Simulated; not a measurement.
# CaSi (Cmcm): a series of runs

The runs below take CaSi through single point, with PBEsol.

All numbers are computed with an electronic-structure code; they aren't measurements. Logs are shortened: lines on timing, memory, paths and dates and some standing lists are left out, and cuts for length are marked.

**1. The structure**

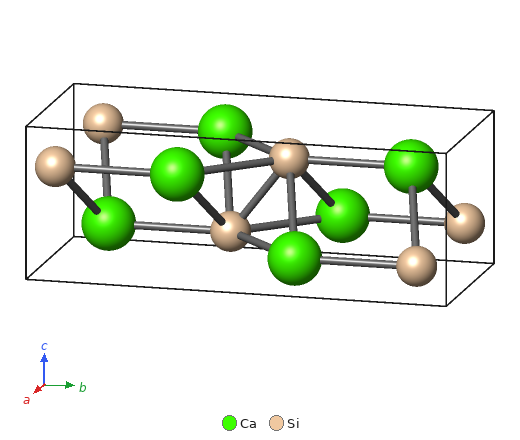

The structure, seen slightly off an axis (calcium green, silicon light orange).

**2. Single point, PBEsol, 22.76 Å³/atom (volume scaled by 0.94)**

The input, input.yaml:

```yaml
crystal:
  lattice:
    - [2.2481501195, -5.2873160218, 0.0]
    - [2.2481501195, 5.2873160218, 0.0]
    - [0.0, 0.0, 3.8301816851]
  atoms:
    - { symbol: Ca, position: [0.36, 0.64, 0.25] }
    - { symbol: Ca, position: [0.64, 0.36, 0.75] }
    - { symbol: Si, position: [0.07, 0.93, 0.25] }
    - { symbol: Si, position: [0.93, 0.07, 0.75] }
kpoints:
  mp_grid: { grid: [6, 6, 7] }
scf:
  occupations: { method: fermi_dirac, width: 0.05 }
hamiltonian:
  xc: pbesol
  pseudopotentials: { kind: all_electron, lapw: { basis_error: 0.001 } }
output:
  forces: true
  stress: true
  eigenvalues: true
```

Potentials or basis: all-electron LAPW, scalar-relativistic.

Command:

```
> dft run input.yaml --threads 2 --pin off --max-ram 8192MiB --backend cpu --events-out ev --progress --plain --runs-dir out
```

The program printed:

```text
Warning: RAYON_NUM_THREADS=2 ignored (pool sized by the plan → 2); use --threads N
LAPW: plane waves up to 7.256 Å⁻¹, error target 1.0e-3 eV per atom; small_component_spin mean_spin; Si in spheres of 1.210 Å, 12 of its electrons in bands, Dirac shells []; Ca in spheres of 1.372 Å, 16 of its electrons in bands, Dirac shells [] (how accurate: hamiltonian.pseudopotentials.lapw.basis_error, Limitations)
Engine: dft, aarch64-unknown-linux-gnu
Pseudopotentials: kind: all_electron
Pseudopotential: Ca, LAPW, valence charge 16, lapw/all_electron/scalar/gaussian/Ca, Koelling and Harmon's equation, gaussian nucleus
Pseudopotential: Si, LAPW, valence charge 12, lapw/all_electron/scalar/gaussian/Si, Koelling and Harmon's equation, gaussian nucleus
Functional definition: PBEsol
  exchange = pbesol_x
  correlation = pbesol_c
Crystal: 4 atoms, lattice volume = 91.056 Å³
Basis set: ecut = 200.58462576311177 eV, 581 PW (Γ), FFT grids on a1+a2, a2, a3, exchange–correlation at level 2
Bands: 34, of which v1, the nominal top of the filled ones, is band 28 counted from 1 (27 counted from 0)
Symmetry: 8 space group operations
Space group: Cmcm (ITA 63), of the structure as read, at distance tolerance 4.5e-5 Å
k-points: 52 of 252
Non-local potential: Ca, projectors of the file, none
Non-local potential: Si, projectors of the file, none
Initial density: superposition of atomic densities (chi_scale 0.1, normalization cell, long waves kept (reshape's long-wave potential 0.02 eV rms))
Initial wavefunctions: plane waves of lowest kinetic energy (no species holds an atomic orbital)
Functional: x = pbesol(κ = 0.804, μ = 0.12345679012345678), c = pbesol(β = 0.046)
iter 1 solved again at ethr=1.97e-3 eV; its pass at ethr=1.00e-1 eV (dr2=1.10e0 eV) is discarded
SCF iter   1: F=—  HF=-52741.240475 eV  |F-HF|=—  |Δ(HF+E_count)|=         —  Δρ=2.09e-2  dr2=1.10e0  ethr=1.97e-3  ⟨swp⟩=2.0  Hψ=11477  notcnv=0
preconditioner: auto → Kerker (q_TF=auto, 2.516 Å⁻¹)  [metal: Δε(μ)=0.053 eV  Ē_g=6.567 eV  σ=0.050 eV  W_gap=0.25  n_scr=26 (ndim 8)  ℏωp=13.5 eV  f_vac=0.000  D(μ)=1.21/eV (n_scr^D=6)]
SCF iter   2: F=—  HF=-52741.139266 eV  |F-HF|=—  |Δ(HF+E_count)|=   1.01e-1  Δρ=1.54e-2  dr2=6.82e-1  ethr=1.97e-3  ⟨swp⟩=2.0  Hψ=5356  notcnv=0
iter 3 solved again at ethr=2.69e-5 eV; its pass at ethr=1.22e-3 eV (dr2=1.51e-2 eV) is discarded
SCF iter   3: F=—  HF=-52740.990937 eV  |F-HF|=—  |Δ(HF+E_count)|=   1.48e-1  Δρ=2.58e-3  dr2=1.50e-2  ethr=2.69e-5  ⟨swp⟩=2.0  Hψ=9384  notcnv=0
SCF iter   4: F=—  HF=-52740.987368 eV  |F-HF|=—  |Δ(HF+E_count)|=         —  Δρ=1.45e-3  dr2=4.83e-3  ethr=2.68e-5  ⟨swp⟩=2.7  Hψ=5487  notcnv=0
the basis was enlarged: its passes take 155.2 KiB over the memory plan, 2 of 2 planned eigensolver slots
SCF iter   5: F=—  HF=-52740.986786 eV  |F-HF|=—  |Δ(HF+E_count)|=   5.82e-4  Δρ=5.25e-4  dr2=6.86e-4  ethr=8.62e-6  ⟨swp⟩=2.8  Hψ=5426  notcnv=0
SCF iter   6: F=—  HF=-52740.986705 eV  |F-HF|=—  |Δ(HF+E_count)|=   8.11e-5  Δρ=2.08e-4  dr2=1.02e-4  ethr=1.23e-6  ⟨swp⟩=2.9  Hψ=5431  notcnv=0
SCF iter   7: F=—  HF=-52740.986685 eV  |F-HF|=—  |Δ(HF+E_count)|=   2.02e-5  Δρ=4.52e-5  dr2=3.84e-6  ethr=1.83e-7  ⟨swp⟩=3.0  Hψ=5518  notcnv=0
SCF iter   8: F=—  HF=-52740.986679 eV  |F-HF|=—  |Δ(HF+E_count)|=   5.24e-6  Δρ=1.48e-5  dr2=4.74e-7  ethr=6.86e-9  ⟨swp⟩=2.8  Hψ=5442  notcnv=0
SCF iter   9: F=-52740.986679 eV  HF=-52740.986679 eV  |F-HF|=8.92e-9  |Δ(HF+E_count)|=   1.91e-7  Δρ=4.83e-6  dr2=2.92e-8  ethr=8.46e-10  ⟨swp⟩=3.0  Hψ=5571  notcnv=0
SCF 1 converged in 9 iterations: F = -52740.986679 eV  dr2 = 2.92e-8
SCF converged after 9 iterations
Free energy (F): -52740.986679 eV
Harris-Foulkes:  -52740.986679 eV  (|F-HF|=8.92e-9)
Internal energy: -52740.973109 eV  (E = F + TS)
E sigma→0 (E₀):  -52740.979894 eV
Entropy (-TS):   -0.013570 eV (-3.393 meV/atom)
Fermi energy:    8.724639 eV
--- Per-component energies (eV) ---
  E_band       = -5526.642292
  E_kinetic    = 53064.740014
  E_xc         = -3029.919442
  E_electrostatic = -102775.793681  (all electrons and nuclei)
  E_smearing   = -0.013570  (= −TS)
  E_closure    = 0.000000  (closes the sum)
  E_atoms      = -52722.911048  (free atoms, spherical and without spin; not in F)
  Σ components = -52740.986679   (vs F -52740.986679, Δ=0.00e0)
  Basis errors (estimates in eV, not in F): energy 4.6e-4 per atom: plane waves 4.2e-4 (2.4e-4 summed), levels above the bands 7.1e-31, relativity 5.4e-9, radial functions 4.0e-5, core shells 2.6e-7; eigenvalues (radial functions only) 3.3e-6; not estimated: angular momenta, meshes, grids; target (lapw.basis_error) 1.0e-3; muffin-tin radii Si 1.210 Å, Ca 1.372 Å
--- Forces (eV/Å), atoms counted from 1 ---
  atom   1  Ca     0.00000000    -0.05680957    -0.00000000
  atom   2  Ca    -0.00000000     0.05680957     0.00000000
  atom   3  Si     0.00000000     0.06154935     0.00000000
  atom   4  Si    -0.00000000    -0.06154935    -0.00000000
  max |Σ_I F_I| component: 0.00e0 eV/Å
--- Stress (GPa, compression-positive) ---
        0.091897      -0.000000      -0.000000
       -0.000000       0.572115       0.000000
       -0.000000       0.000000       1.184928
  P = ⅓ Tr σ = 0.6163 GPa (6.163 kbar)
--- Band table (eV; the first three rows and the last of 52) ---
  k-point 0: bands = ["-319.0775", "-319.0775", "-319.0751", "-319.0751", "-319.0691", "-319.0691", "-124.6815", "-124.6789", "-80.9837", "-80.9708", "-80.9594", "-80.9525", "-80.9316", "-80.9298", "-31.9399", "-31.9029", "-13.2069", "-13.0955", "-13.0554", "-13.0283", "-12.9730", "-12.9325", "-1.5614", "3.4354", "6.0894", "6.4190", "7.0653", "8.4418", "9.5631", "9.6942", "11.6078", "12.0263", "12.1566", "12.2740"]
  k-point 1: bands = ["-319.0775", "-319.0775", "-319.0751", "-319.0751", "-319.0691", "-319.0691", "-124.6814", "-124.6790", "-80.9832", "-80.9719", "-80.9586", "-80.9526", "-80.9315", "-80.9299", "-31.9367", "-31.9035", "-13.1936", "-13.0909", "-13.0547", "-13.0453", "-12.9821", "-12.9589", "-1.3581", "3.4296", "5.8541", "6.2538", "6.4990", "9.2247", "9.5084", "9.5353", "11.2081", "11.2724", "12.1711", "12.4815"]
  k-point 2: bands = ["-319.0775", "-319.0775", "-319.0751", "-319.0751", "-319.0691", "-319.0691", "-124.6810", "-124.6794", "-80.9819", "-80.9744", "-80.9569", "-80.9531", "-80.9312", "-80.9301", "-31.9287", "-31.9056", "-13.1575", "-13.0807", "-13.0793", "-13.0543", "-13.0198", "-13.0089", "-0.7598", "2.8100", "5.1747", "6.6464", "6.7357", "8.4106", "8.8175", "9.7888", "10.8558", "11.2132", "12.0760", "12.8689"]
  k-point 51: bands = ["-319.0775", "-319.0775", "-319.0751", "-319.0751", "-319.0691", "-319.0691", "-124.6805", "-124.6799", "-80.9799", "-80.9773", "-80.9552", "-80.9539", "-80.9309", "-80.9305", "-31.9150", "-31.9145", "-13.1953", "-13.1850", "-13.0742", "-13.0506", "-12.9830", "-12.9751", "0.4023", "1.6299", "4.7241", "5.8473", "7.3378", "7.9689", "9.5044", "10.1554", "10.9025", "11.0865", "11.5247", "11.6141"]
```

It took 10 s on 2 threads of Arm Neoverse V2, shared host; peak memory 0.38 GiB.

Results:

- Free energy: -52740.9867 eV
- Pressure: 0.6 GPa
- Largest force: 0.062 eV/Å
- Band gap on the k mesh: none (metal or under the smearing width)

**3. Single point, PBEsol, 23.25 Å³/atom (volume scaled by 0.96)**

input.yaml: that of step 2 with these lines changed.

```diff
@@ -2,5 +2,5 @@
   lattice:
-    - [2.2481501195, -5.2873160218, 0.0]
-    - [2.2481501195, 5.2873160218, 0.0]
-    - [0.0, 0.0, 3.8301816851]
+    - [2.2639826842, -5.3245518685, 0.0]
+    - [2.2639826842, 5.3245518685, 0.0]
+    - [0.0, 0.0, 3.8571556843]
   atoms:
```

Potentials or basis: all-electron LAPW, scalar-relativistic.

Command:

```
> dft run input.yaml --threads 2 --pin off --max-ram 8192MiB --backend cpu --events-out ev --progress --plain --runs-dir out
```

It took 11 s on 2 threads of Arm Neoverse V2, shared host; peak memory 0.38 GiB.

Results (log left out):

```yaml
Free_energy: -52740.9864 eV
Pressure: -0.6 GPa
Largest_force: 0.112 eV/Å
Band_gap_on_the_k_mesh: none (metal or under the smearing width)
```

**4. Single point, PBEsol, 23.73 Å³/atom (volume scaled by 0.98)**

input.yaml: that of step 3 with these lines changed.

```diff
@@ -2,5 +2,5 @@
   lattice:
-    - [2.2639826842, -5.3245518685, 0.0]
-    - [2.2639826842, 5.3245518685, 0.0]
-    - [0.0, 0.0, 3.8571556843]
+    - [2.2795968513, -5.3612740763, 0.0]
+    - [2.2795968513, 5.3612740763, 0.0]
+    - [0.0, 0.0, 3.8837575986]
   atoms:
```

Command:

```
> dft run input.yaml --threads 2 --pin off --max-ram 8192MiB --backend cpu --events-out ev --progress --plain --runs-dir out
```

It took 11 s on 2 threads of Arm Neoverse V2, shared host; peak memory 0.38 GiB.

It converged, with:

```
Free energy            : -52740.9718 eV
Pressure               : -1.8 GPa
Largest force          : 0.158 eV/Å
Band gap on the k mesh : none (metal or under the smearing width)
```

**5. Single point, PBEsol, 24.22 Å³/atom**

input.yaml: that of step 4 with these lines changed.

```diff
@@ -2,5 +2,5 @@
   lattice:
-    - [2.2795968513, -5.3612740763, 0.0]
-    - [2.2795968513, 5.3612740763, 0.0]
-    - [0.0, 0.0, 3.8837575986]
+    - [2.295, -5.3975, 0.0]
+    - [2.295, 5.3975, 0.0]
+    - [0.0, 0.0, 3.91]
   atoms:
```

Command:

```
> dft run input.yaml --threads 2 --pin off --max-ram 8192MiB --backend cpu --events-out ev --progress --plain --runs-dir out
```

It took 10 s on 2 threads of Arm Neoverse V2, shared host; peak memory 0.38 GiB.

Results (log left out):

```yaml
Free_energy: -52740.9443 eV
Pressure: -2.8 GPa
Largest_force: 0.200 eV/Å
Band_gap_on_the_k_mesh: none (metal or under the smearing width)
```

**6. Single point, PBEsol, 24.70 Å³/atom (volume scaled by 1.02)**

input.yaml: that of step 5 with these lines changed.

```diff
@@ -2,5 +2,5 @@
   lattice:
-    - [2.295, -5.3975, 0.0]
-    - [2.295, 5.3975, 0.0]
-    - [0.0, 0.0, 3.91]
+    - [2.3101991184, -5.4332460749, 0.0]
+    - [2.3101991184, 5.4332460749, 0.0]
+    - [0.0, 0.0, 3.9358947944]
   atoms:
```

Potentials or basis: all-electron LAPW, scalar-relativistic.

Command:

```
> dft run input.yaml --threads 2 --pin off --max-ram 8192MiB --backend cpu --events-out ev --progress --plain --runs-dir out
```

Run time: 8.4 s. Hardware: 2 threads of Arm Neoverse V2, shared host; peak memory 0.37 GiB.

It converged, with:

```
Free energy            : -52740.9053 eV
Pressure               : -3.7 GPa
Largest force          : 0.239 eV/Å
Band gap on the k mesh : none (metal or under the smearing width)
```

**7. Single point, PBEsol, 25.19 Å³/atom (volume scaled by 1.04)**

input.yaml: that of step 6 with these lines changed.

```diff
@@ -2,5 +2,5 @@
   lattice:
-    - [2.3101991184, -5.4332460749, 0.0]
-    - [2.3101991184, 5.4332460749, 0.0]
-    - [0.0, 0.0, 3.9358947944]
+    - [2.3252008318, -5.4685278821, 0.0]
+    - [2.3252008318, 5.4685278821, 0.0]
+    - [0.0, 0.0, 3.9614532689]
   atoms:
```

Command:

```
> dft run input.yaml --threads 2 --pin off --max-ram 8192MiB --backend cpu --events-out ev --progress --plain --runs-dir out
```

Run time: 8.4 s. Hardware: 2 threads of Arm Neoverse V2, shared host; peak memory 0.37 GiB.

It converged, with:

```yaml
Free_energy: -52740.8561 eV
Pressure: -4.5 GPa
Largest_force: 0.274 eV/Å
Band_gap_on_the_k_mesh: none (metal or under the smearing width)
```

**8. Single point, PBEsol, 25.67 Å³/atom (volume scaled by 1.06)**

input.yaml: that of step 7 with these lines changed.

```diff
@@ -2,5 +2,5 @@
   lattice:
-    - [2.3252008318, -5.4685278821, 0.0]
-    - [2.3252008318, 5.4685278821, 0.0]
-    - [0.0, 0.0, 3.9614532689]
+    - [2.3400114275, -5.503360209, 0.0]
+    - [2.3400114275, 5.503360209, 0.0]
+    - [0.0, 0.0, 3.9866861357]
   atoms:
```

Command:

```
> dft run input.yaml --threads 2 --pin off --max-ram 8192MiB --backend cpu --events-out ev --progress --plain --runs-dir out
```

Wall time 8.7 s (2 threads of Arm Neoverse V2, shared host); peak memory 0.36 GiB.

It converged, with:

| Property | Result |
| --- | --- |
| Free energy | -52740.7976 eV |
| Pressure | -5.2 GPa |
| Largest force | 0.307 eV/Å |
| Band gap on the k mesh | none (metal or under the smearing width) |
